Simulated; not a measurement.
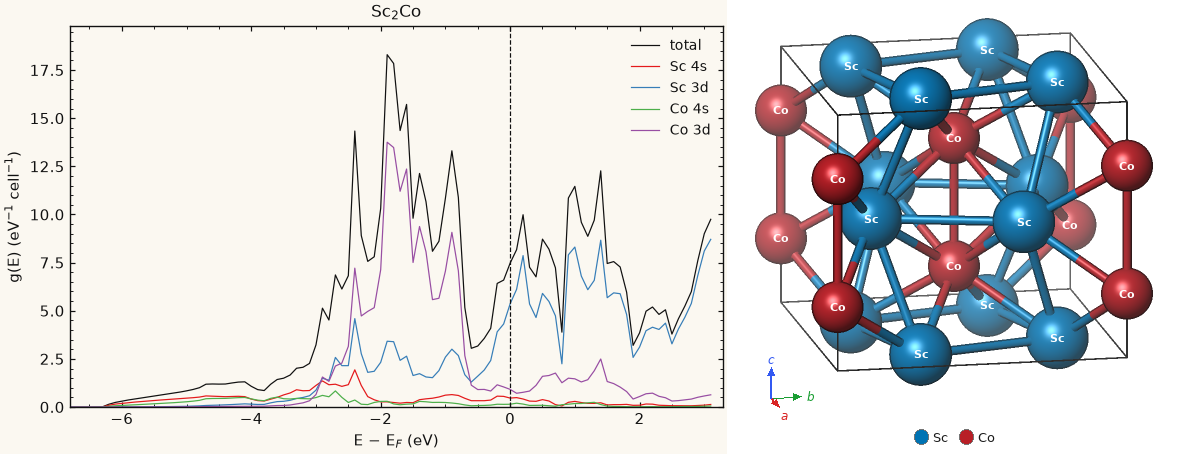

Describe the figure.

Density of states of Sc₂Co, space group I4/mcm, 6 atoms in the cell, beside the structure. Level of theory: DFT PBEsol, scalar-relativistic, plane waves, PAW, no spin polarisation, 8×8×8 k mesh, 420 eV cutoff, Gaussian smearing of 0.1 eV. Energies are counted from the Fermi level. The partial curves are projected on Löwdin-orthogonalised atomic shells.

It is a metal. The density of states at the Fermi level isn't well fixed here: it changes fast, and within 0.3 eV it runs from 4.1 to 10 per eV and cell. By projected weight, the states within 0.3 eV of the Fermi level are Sc 3d (75 %) and Co 3d (15 %). Over the range shown, the centre of the Co 3d weight lies 1.1 eV below the Fermi level, and about 80 % of the shell is filled. The tallest peak in the window is at −1.9 eV; by projected weight it is Co 3d (75 %) and Sc 3d (20 %).

The run has no spin polarisation, so a magnetic state may lie lower.

Timing: the PBEsol single point behind this (6 atoms in its input) took 1.9 min of wall time on one thread of Arm Neoverse V1, with a peak memory of 0.76 GiB. The host was shared with other jobs. The program was a development build.
